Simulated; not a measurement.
## Geometry relaxation of Ni2Si (part 1 of 2)

- system: Ni2Si (Pnma, 12 atoms in the cell)
- method: DFT PBE, scalar-relativistic, plane waves, PAW, no spin polarisation

The structure derives from an entry of the Crystallography Open Database. Figures and captions count atoms from 1; the log counts them from 0 in places.

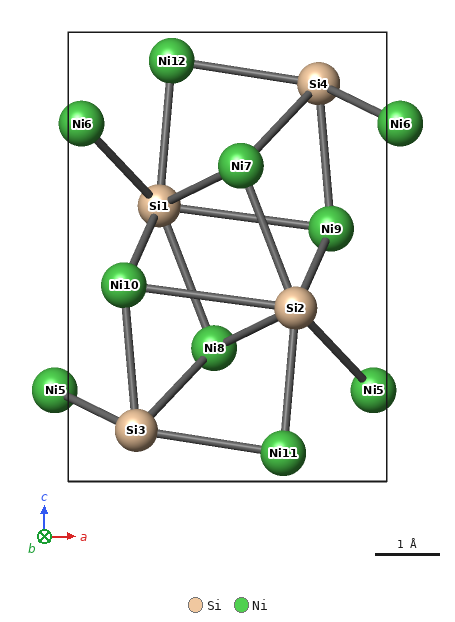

**Figure 1.** The structure as given in the input (ball-and-stick view of the cell of the calculation, along the b axis; atoms are numbered from 1 in the order of the input). An atom can appear more than once, as a periodic image.

### Key numbers

| quantity | value |
| --- | --- |
| outcome | converged |
| space group (tolerance 0.01 Å) | Pnma (62) |
| electrons treated | 160 |
| free energy | −49267.5858 eV |
| Fermi energy | 16.982 eV |
| gap on the k-point mesh | none (metallic) |
| pressure | 0.01 GPa |
| final volume | 132.56 Å³ |
| largest force (length of the vector) at the end | 0.003 eV/Å |
| final cell | a = 5.022 Å, b = 3.730 Å, c = 7.077 Å, α = 90.00°, β = 90.00°, γ = 90.00° |
| hardware | 4 threads of Intel Xeon (Granite Rapids), 16 GiB of memory available, shared host |
| wall time | 61 s (CPU time 4 min) |
| peak memory | 1.4 GiB |

### Remarks

The run has no spin polarisation, so a magnetic state may lie lower.

### Input file
```yaml
crystal:
  lattice:
    - [4.99, 0.0, 0.0]
    - [0.0, 3.72, 0.0]
    - [0.0, 0.0, 7.03]
  atoms:
    - { symbol: Si, position: [0.286, 0.75, 0.614] }
    - { symbol: Si, position: [0.714, 0.25, 0.386] }
    - { symbol: Si, position: [0.214, 0.25, 0.114] }
    - { symbol: Si, position: [0.786, 0.75, 0.886] }
    - { symbol: Ni, position: [0.958, 0.75, 0.203] }
    - { symbol: Ni, position: [0.042, 0.25, 0.797] }
    - { symbol: Ni, position: [0.542, 0.25, 0.703] }
    - { symbol: Ni, position: [0.458, 0.75, 0.297] }
    - { symbol: Ni, position: [0.825, 0.75, 0.563] }
    - { symbol: Ni, position: [0.175, 0.25, 0.437] }
    - { symbol: Ni, position: [0.675, 0.25, 0.063] }
    - { symbol: Ni, position: [0.325, 0.75, 0.937] }
basis:
  ecutwfc: 420
kpoints:
  mp_grid: { grid: [8, 10, 6] }
hamiltonian:
  xc: pbe
scf:
  occupations: { method: gaussian, width: 0.1 }
output:
  forces: true
  stress: true
  eigenvalues: true
  write_density: true
  write_potential: true
  elf: true
  volumetric_format: npy
relax:
  adjacent_minimum: "off"
  f_tol: 0.005
  max_steps: 80
  cell: { stress_tol: 0.05 }
```

Launched with:
```bash
dft run input.yaml --threads 4 --pin off --max-ram 10240MiB --backend cpu --events-out ev --progress --plain --runs-dir out
```

### Log
```
Engine: dft, x86_64-unknown-linux-gnu
Pseudopotentials: kind: paw
Pseudopotential: Si, paw, valence charge 4, recommended cutoff 420 eV (normal), Si.paw
Pseudopotential: Ni, paw, valence charge 18, recommended cutoff 420 eV (normal), Ni.paw
Functional definition: PBE
  parameter kappa = 0.804
  parameter beta = 0.06672455060314922
  exchange = pbe_x(kappa = kappa, mu = beta*pi^2/3)
  correlation = pbe_c(beta = beta)
Crystal: 12 atoms, lattice volume = 130.496 Å³
Basis set: ecut = 420 eV, 2559 PW (Γ), exchange–correlation on 72×50×96 points (8 copies of the dense FFT grid, shifted against one another)
Bands: 96, of which v1, the nominal top of the filled ones, is band 80 counted from 1 (79 counted from 0)
Symmetry: 8 space group operations
Space group: Pnma (ITA 62), of the structure as read, at distance tolerance 5.1e-5 Å
k-points: 120 of 480
Non-local potential: Si, projectors of the file, l = 0: 2, l = 1: 2, l = 2: 2
Non-local potential: Ni, projectors of the file, l = 0: 3, l = 1: 2, l = 2: 3, l = 3: 1
PAW form: soft (Blöchl's): semilocal exchange-correlation on the pseudo side does not see the compensation charge
PAW one-centre angular grid: Si, 110 points (default); XC on 64 Gauss nodes
PAW one-centre angular grid: Ni, 590 points (default); XC on 64 Gauss nodes
Initial density: superposition of atomic densities (neutral atoms: chi_scale 0, normalization atom), corrected by the library's trained network
Initial wavefunctions: pseudopotential atomic-orbital guess
Functional: x = pbe(κ = 0.804, μ = 0.2195149727645171), c = pbe(β = 0.06672455060314922)
SCF iter   1: F=—  HF=-49267.544668 eV  |F-HF|=—  |Δ(HF+E_count)|=         —  Δρ=9.75e-3  dr2=8.08e-2  ethr=1.77e-3  ⟨swp⟩=5.1  Hψ=40578  notcnv=0  defer=66
preconditioner: auto → Kerker (q_TF=auto, 2.823 Å⁻¹)  [metal: Δε(μ)=0.006 eV  Ē_g=7.277 eV  σ=0.100 eV  W_gap=0.04  n_scr=52 (ndim 8)  ℏωp=31.8 eV  f_vac=0.000  D(μ)=5.84/eV (n_scr^D=52)]
SCF iter   2: F=—  HF=-49267.538361 eV  |F-HF|=—  |Δ(HF+E_count)|=   6.31e-3  Δρ=3.60e-3  dr2=1.19e-2  ethr=5.05e-5  ⟨swp⟩=2.0  Hψ=14245  notcnv=0  defer=271
SCF iter   3: F=—  HF=-49267.537704 eV  |F-HF|=—  |Δ(HF+E_count)|=   6.57e-4  Δρ=8.11e-4  dr2=9.54e-4  ethr=7.43e-6  ⟨swp⟩=1.3  Hψ=10692  notcnv=0  defer=271
SCF iter   4: F=—  HF=-49267.537693 eV  |F-HF|=—  |Δ(HF+E_count)|=   1.15e-5  Δρ=2.38e-4  dr2=5.76e-5  ethr=5.96e-7  ⟨swp⟩=2.5  Hψ=17149  notcnv=0  defer=271
SCF iter   5: F=—  HF=-49267.537568 eV  |F-HF|=—  |Δ(HF+E_count)|=   1.24e-4  Δρ=1.60e-4  dr2=2.11e-5  ethr=3.60e-8  ⟨swp⟩=2.0  Hψ=17804  notcnv=0  defer=271
SCF iter   6: F=—  HF=-49267.537564 eV  |F-HF|=—  |Δ(HF+E_count)|=   4.06e-6  Δρ=5.27e-5  dr2=2.74e-6  ethr=1.32e-8  ⟨swp⟩=2.0  Hψ=15442  notcnv=0  defer=271
SCF iter   7: F=—  HF=-49267.537564 eV  |F-HF|=—  |Δ(HF+E_count)|=   1.92e-7  Δρ=1.36e-5  dr2=2.89e-7  ethr=1.71e-9  ⟨swp⟩=2.4  Hψ=18274  notcnv=0  defer=271
SCF iter   8: F=-49267.537564 eV  HF=-49267.537564 eV  |F-HF|=6.19e-9  |Δ(HF+E_count)|=   5.13e-8  Δρ=2.37e-6  dr2=6.38e-9  ethr=6.25e-11  ⟨swp⟩=12.4  Hψ=83162  notcnv=0
SCF 1 converged in 8 iterations: F = -49267.537564 eV  dr2 = 6.38e-9
  greatest PAW one-centre occupation: 1.001 electrons in one spin orbital (limit 2), on the Ni atom at site 7 (counted from 0), in its partial waves of l = 1
relax step   1: F+E_penalty+E_count = -49267.53756389 eV  Δ(F+E_penalty+E_count) = +0.000e0 eV  max|allowed force component| = 2.736e-1 eV/Å  Δτ_max = 0.0000 Å  P = +3.399 GPa  Ω = 130.496 Å³  (8 SCF iters, dr2 threshold 1.00e-7 eV, accepted)
Crystal: 12 atoms, lattice volume = 131.570 Å³
Basis set: ecut = 420 eV, 2575 PW (Γ), exchange–correlation on 72×50×96 points (8 copies of the dense FFT grid, shifted against one another)
Initial density: handed on by an earlier stage of this run
Initial wavefunctions: those handed on with the density
iter 1 solved again at ethr=4.49e-6 eV; its pass at ethr=3.10e-3 eV (dr2=7.18e-3 eV) is discarded
SCF iter   1: F=—  HF=-49267.572098 eV  |F-HF|=—  |Δ(HF+E_count)|=         —  Δρ=1.85e-3  dr2=6.32e-3  ethr=4.49e-6  ⟨swp⟩=2.0  Hψ=47629  notcnv=0
preconditioner: auto → Kerker (q_TF=auto, 2.819 Å⁻¹)  [metal: Δε(μ)=0.008 eV  Ē_g=7.220 eV  σ=0.100 eV  W_gap=0.04  n_scr=52 (ndim 8)  ℏωp=31.7 eV  f_vac=0.000  D(μ)=6.10/eV (n_scr^D=52)]
SCF iter   2: F=—  HF=-49267.570992 eV  |F-HF|=—  |Δ(HF+E_count)|=   1.11e-3  Δρ=9.61e-4  dr2=2.49e-3  ethr=3.95e-6  ⟨swp⟩=1.0  Hψ=11520  notcnv=0
SCF iter   3: F=—  HF=-49267.570265 eV  |F-HF|=—  |Δ(HF+E_count)|=   7.27e-4  Δρ=2.68e-4  dr2=1.43e-4  ethr=1.56e-6  ⟨swp⟩=2.1  Hψ=16710  notcnv=0
SCF iter   4: F=—  HF=-49267.570139 eV  |F-HF|=—  |Δ(HF+E_count)|=   1.26e-4  Δρ=1.38e-4  dr2=1.83e-5  ethr=8.96e-8  ⟨swp⟩=2.0  Hψ=17052  notcnv=0
iter 5 did not close the SCF: its close was put off for the readings that it lacked (scf_convergence_deferred on its scf_iter line)
SCF iter   5: F=-49267.570135 eV  HF=-49267.570135 eV  |F-HF|=5.72e-7  |Δ(HF+E_count)|=   3.40e-6  Δρ=2.59e-5  dr2=9.71e-7  ethr=1.15e-8  ⟨swp⟩=2.5  Hψ=16414  notcnv=0
SCF iter   6: F=-49267.570135 eV  HF=-49267.570135 eV  |F-HF|=7.38e-8  |Δ(HF+E_count)|=   8.97e-8  Δρ=1.01e-5  dr2=1.02e-7  ethr=6.07e-10  ⟨swp⟩=6.8  Hψ=81111  notcnv=0
SCF 2 converged in 6 iterations: F = -49267.570135 eV  dr2 = 1.02e-7
  greatest PAW one-centre occupation: 1.001 electrons in one spin orbital (limit 2), on the Ni atom at site 5 (counted from 0), in its partial waves of l = 1
relax step   2: F+E_penalty+E_count = -49267.57013523 eV  Δ(F+E_penalty+E_count) = -3.257e-2 eV  max|allowed force component| = 1.721e-1 eV/Å  Δτ_max = 0.0122 Å  P = +1.571 GPa  Ω = 131.570 Å³  energy of the carried Pulay correction = -3.711e-4 eV  (6 SCF iters, dr2 threshold 1.20e-6 eV, accepted)
Crystal: 12 atoms, lattice volume = 132.541 Å³
Basis set: ecut = 420 eV, 2607 PW (Γ), exchange–correlation on 72×50×96 points (8 copies of the dense FFT grid, shifted against one another)
iter 1 solved again at ethr=9.11e-6 eV; its pass at ethr=3.10e-3 eV (dr2=1.46e-2 eV) is discarded
SCF iter   1: F=—  HF=-49267.588992 eV  |F-HF|=—  |Δ(HF+E_count)|=         —  Δρ=2.42e-3  dr2=1.29e-2  ethr=9.11e-6  ⟨swp⟩=2.3  Hψ=47454  notcnv=0
preconditioner: auto → Kerker (q_TF=auto, 2.815 Å⁻¹)  [metal: Δε(μ)=0.013 eV  Ē_g=7.166 eV  σ=0.100 eV  W_gap=0.07  n_scr=52 (ndim 8)  ℏωp=31.6 eV  f_vac=0.000  D(μ)=6.17/eV (n_scr^D=52)]
SCF iter   2: F=—  HF=-49267.586683 eV  |F-HF|=—  |Δ(HF+E_count)|=   2.31e-3  Δρ=1.38e-3  dr2=5.55e-3  ethr=8.07e-6  ⟨swp⟩=1.0  Hψ=11520  notcnv=0
SCF iter   3: F=—  HF=-49267.584992 eV  |F-HF|=—  |Δ(HF+E_count)|=   1.69e-3  Δρ=3.46e-4  dr2=1.93e-4  ethr=3.47e-6  ⟨swp⟩=2.1  Hψ=16919  notcnv=0
SCF iter   4: F=—  HF=-49267.584880 eV  |F-HF|=—  |Δ(HF+E_count)|=   1.11e-4  Δρ=1.78e-4  dr2=2.98e-5  ethr=1.21e-7  ⟨swp⟩=2.0  Hψ=18022  notcnv=0
SCF iter   5: F=—  HF=-49267.584875 eV  |F-HF|=—  |Δ(HF+E_count)|=   5.46e-6  Δρ=3.39e-5  dr2=1.83e-6  ethr=1.86e-8  ⟨swp⟩=2.7  Hψ=19366  notcnv=0
SCF iter   6: F=-49267.584874 eV  HF=-49267.584875 eV  |F-HF|=1.42e-7  |Δ(HF+E_count)|=   2.18e-7  Δρ=1.40e-5  dr2=2.06e-7  ethr=7.50e-10  ⟨swp⟩=10.0  Hψ=89152  notcnv=0
SCF 3 converged in 6 iterations: F = -49267.584874 eV  dr2 = 2.06e-7
relax step   3: F+E_penalty+E_count = -49267.58487440 eV  Δ(F+E_penalty+E_count) = -1.474e-2 eV  max|allowed force component| = 2.020e-2 eV/Å  Δτ_max = 0.0184 Å  P = +0.002 GPa  Ω = 132.541 Å³  energy of the carried Pulay correction = -7.042e-4 eV  (6 SCF iters, dr2 threshold 1.20e-6 eV, accepted)
Crystal: 12 atoms, lattice volume = 132.557 Å³
iter 1 solved again at ethr=2.00e-7 eV; its pass at ethr=3.10e-3 eV (dr2=3.20e-4 eV) is discarded
SCF iter   1: F=—  HF=-49267.585321 eV  |F-HF|=—  |Δ(HF+E_count)|=         —  Δρ=4.47e-4  dr2=3.20e-4  ethr=2.00e-7  ⟨swp⟩=2.0  Hψ=44782  notcnv=0
preconditioner: auto → Kerker (q_TF=auto, 2.815 Å⁻¹)  [metal: Δε(μ)=0.015 eV  Ē_g=7.163 eV  σ=0.100 eV  W_gap=0.08  n_scr=52 (ndim 8)  ℏωp=31.6 eV  f_vac=0.000  D(μ)=6.16/eV (n_scr^D=52)]
SCF iter   2: F=—  HF=-49267.585269 eV  |F-HF|=—  |Δ(HF+E_count)|=   5.22e-5  Δρ=2.65e-4  dr2=1.36e-4  ethr=2.00e-7  ⟨swp⟩=1.0  Hψ=11520  notcnv=0
SCF iter   3: F=—  HF=-49267.585148 eV  |F-HF|=—  |Δ(HF+E_count)|=   1.21e-4  Δρ=4.83e-5  dr2=3.98e-6  ethr=8.49e-8  ⟨swp⟩=2.0  Hψ=16352  notcnv=0
SCF iter   4: F=—  HF=-49267.585147 eV  |F-HF|=—  |Δ(HF+E_count)|=   1.03e-6  Δρ=2.45e-5  dr2=5.23e-7  ethr=2.49e-9  ⟨swp⟩=2.0  Hψ=17609  notcnv=0
iter 5 did not close the SCF: its close was put off for the readings that it lacked (scf_convergence_deferred on its scf_iter line)
SCF iter   5: F=-49267.585147 eV  HF=-49267.585147 eV  |F-HF|=1.75e-8  |Δ(HF+E_count)|=   9.77e-8  Δρ=6.13e-6  dr2=3.41e-8  ethr=3.27e-10  ⟨swp⟩=2.1  Hψ=20562  notcnv=0
SCF iter   6: F=-49267.585147 eV  HF=-49267.585147 eV  |F-HF|=3.76e-9  |Δ(HF+E_count)|=   4.71e-9  Δρ=1.72e-6  dr2=5.43e-9  ethr=2.13e-11  ⟨swp⟩=5.7  Hψ=71691  notcnv=0
SCF 4 converged in 6 iterations: F = -49267.585147 eV  dr2 = 5.43e-9
relax step   4: F+E_penalty+E_count = -49267.58514669 eV  Δ(F+E_penalty+E_count) = -2.723e-4 eV  max|allowed force component| = 2.452e-3 eV/Å  Δτ_max = 0.0031 Å  P = +0.013 GPa  Ω = 132.557 Å³  energy of the carried Pulay correction = -7.098e-4 eV  (6 SCF iters, dr2 threshold 1.50e-7 eV, accepted)
Initial wavefunctions: pseudopotential atomic-orbital guess (no wavefunctions were taken with the density)
iter 1 solved again at ethr=3.48e-7 eV; its pass at ethr=3.10e-3 eV (dr2=5.57e-4 eV) is discarded
SCF iter   1: F=—  HF=-49267.585372 eV  |F-HF|=—  |Δ(HF+E_count)|=         —  Δρ=4.52e-4  dr2=5.64e-6  ethr=3.48e-7  ⟨swp⟩=3.1  Hψ=70065  notcnv=0
preconditioner: auto → Kerker (q_TF=auto, 2.815 Å⁻¹)  [metal: Δε(μ)=0.015 eV  Ē_g=7.163 eV  σ=0.100 eV  W_gap=0.08  n_scr=52 (ndim 8)  ℏωp=31.6 eV  f_vac=0.000  D(μ)=6.15/eV (n_scr^D=52)]
SCF iter   2: F=—  HF=-49267.585688 eV  |F-HF|=—  |Δ(HF+E_count)|=   3.17e-4  Δρ=2.30e-4  dr2=1.59e-6  ethr=3.53e-9  ⟨swp⟩=1.4  Hψ=11974  notcnv=0
SCF iter   3: F=—  HF=-49267.585823 eV  |F-HF|=—  |Δ(HF+E_count)|=   1.35e-4  Δρ=1.16e-5  dr2=4.05e-8  ethr=9.96e-10  ⟨swp⟩=1.0  Hψ=11521  notcnv=0
SCF iter   4: F=—  HF=-49267.585824 eV  |F-HF|=—  |Δ(HF+E_count)|=   1.54e-7  Δρ=8.67e-7  dr2=3.52e-10  ethr=2.53e-11  ⟨swp⟩=2.0  Hψ=20918  notcnv=0
SCF iter   5: F=—  HF=-49267.585824 eV  |F-HF|=—  |Δ(HF+E_count)|=  9.46e-10  Δρ=7.95e-7  dr2=4.34e-10  ethr=1.00e-12  ⟨swp⟩=2.0  Hψ=17687  notcnv=0
SCF iter   6: F=-49267.585824 eV  HF=-49267.585824 eV  |F-HF|=7.28e-11  |Δ(HF+E_count)|=  1.53e-10  Δρ=2.65e-7  dr2=6.30e-11  ethr=1.00e-12  ⟨swp⟩=4.8  Hψ=56233  notcnv=0
SCF 5 converged in 6 iterations: F = -49267.585824 eV  dr2 = 6.30e-11
relax step   5: F+E_penalty+E_count = -49267.58582360 eV  Δ(F+E_penalty+E_count) = -6.769e-4 eV  max|allowed force component| = 2.467e-3 eV/Å  Δτ_max = 0.0000 Å  P = +0.010 GPa  Ω = 132.557 Å³  stress off target by 2.97e-2 GPa  SCF on the basis re-selected at this cell (its energy is not comparable with the rows above)  (6 SCF iters)
```

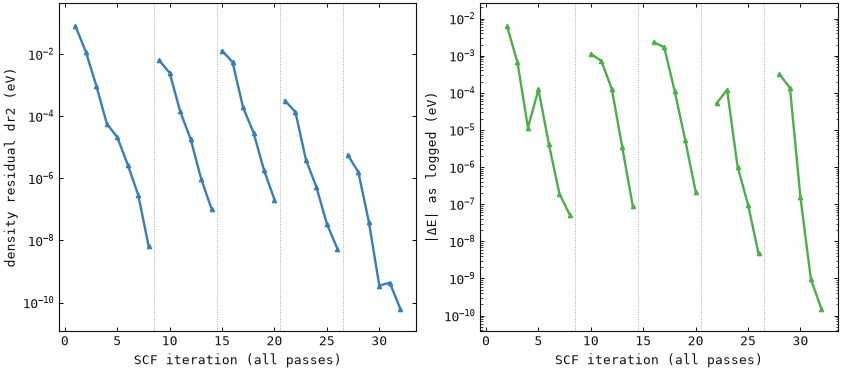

**Figure 2.** Convergence of the self-consistent field: density residual dr2 and size of the energy change against the SCF iteration. The dotted lines part the SCF passes of the relaxation: geometry steps, rejected trials and re-solves on a re-selected basis. The 5 passes take 6 to 8 iterations each, 32 in all.

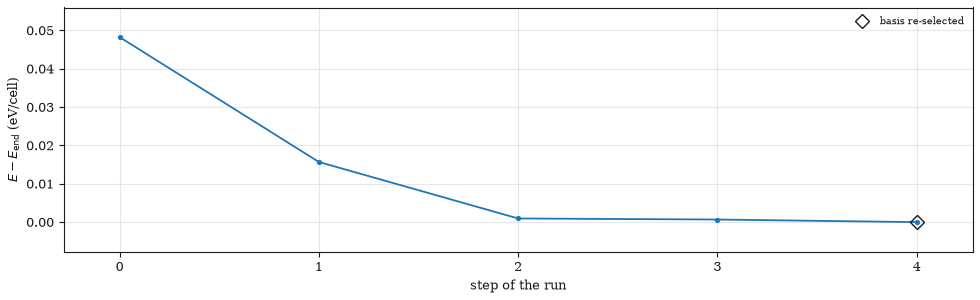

**Figure 3.** Progress of the relaxation, step by step (the first geometry is step 0 here and step 1 in the log).

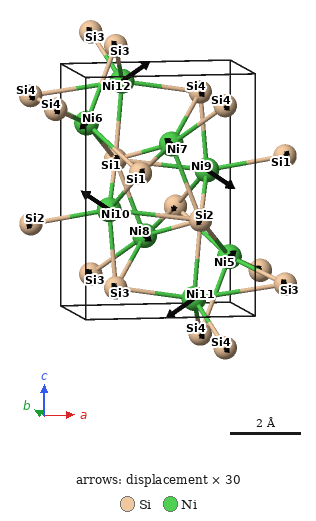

**Figure 4.** The starting structure with the displacements (without the part carried along by the change of the cell) as black arrows, magnified 30 times (ball-and-stick view of the cell of the calculation, with bonded neighbours outside it, seen slightly off an axis). The largest moves relative to the cell, 0.034 Å, are those of Ni9, Ni10, Ni11 and Ni12. By element the largest moves are Ni 0.034 Å, Si 0.006 Å. The drawn cell changes as follows: a 4.990 → 5.022 Å (+0.6 %), b 3.720 → 3.730 Å (+0.3 %), c 7.030 → 7.077 Å (+0.7 %); the volume changes by +1.6 %. Among the contacts that change: Si1–Ni9 2.713 → 2.758 Å, Si1–Ni12 2.279 → 2.310 Å, Si1–Ni8 2.388 → 2.415 Å, Si1–Ni6 2.568 → 2.580 Å. The space group stays Pnma (No. 62). Over 3 geometry steps the energy falls by 47.6 meV per cell of the calculation. Largest force component: 0.27 eV/Å at the start, 0.0025 eV/Å at the end. Pressure: 3.40 GPa at the start and 0.01 GPa at the end. A last SCF at the same geometry on a re-selected plane-wave basis shifts the energy by −0.7 meV per cell of the calculation. (Atoms are counted from 1 in the order of the input.)

```
basis re-selected at this cell: Δ(F+E_penalty+E_count) = -6.769e-4 eV, ΔP = -0.002 GPa vs the last step (what re-selecting the basis moved, of the pressure what is left beyond the Pulay correction that the steps carried, after the strain that the cell walked since its last selection, with what the two solves' SCF thresholds leave and, on support functions, any second-order correction that the steps lacked; it is no measure of the basis error at this ecutwfc). This SCF's stress stands 2.97e-2 GPa from its target on what of the cell is left free (relax.cell.stress_tol is 5.00e-2 GPa) and its largest allowed force component is 2.47e-3 eV/Å (relax.f_tol is 5.00e-3 eV/Å): within both
SCF converged after 6 iterations
Free energy (F): -49267.585824 eV
Harris-Foulkes:  -49267.585824 eV  (|F-HF|=7.28e-11)
Internal energy: -49267.555061 eV  (E = F + TS)
E sigma→0 (E₀):  -49267.570442 eV
Entropy (-TS):   -0.030762 eV (-2.564 meV/atom)
Fermi energy:    16.982104 eV
--- Per-component energies (eV) ---
  E_band       = -2329.511869
  E_kinetic    = 2455.056622
  E_local      = -31870.814325  (includes V_loc(G=0)·N_el)
  E_nonlocal   = 5197.422038
  E_hartree    = 13606.509443
  E_xc         = -910.755417
  E_vxc        = -1077.736238  (∫ρ·V_xc dr)
  E_paw        = -15106.923651  (= ΣΔE_a)
  E_vpaw       = -4246.464216  (= ΣTr[D̂ρ^β])
  E_aug_tail   = 0.004191  (compensation charges beyond the density's cutoff)
  E_ewald      = -22638.053963
  E_smearing   = -0.030762  (= −TS)
  E_closure    = 0.000000  (closes the sum)
  Σ components = -49267.585824   (vs F -49267.585824, Δ=0.00e0)
```
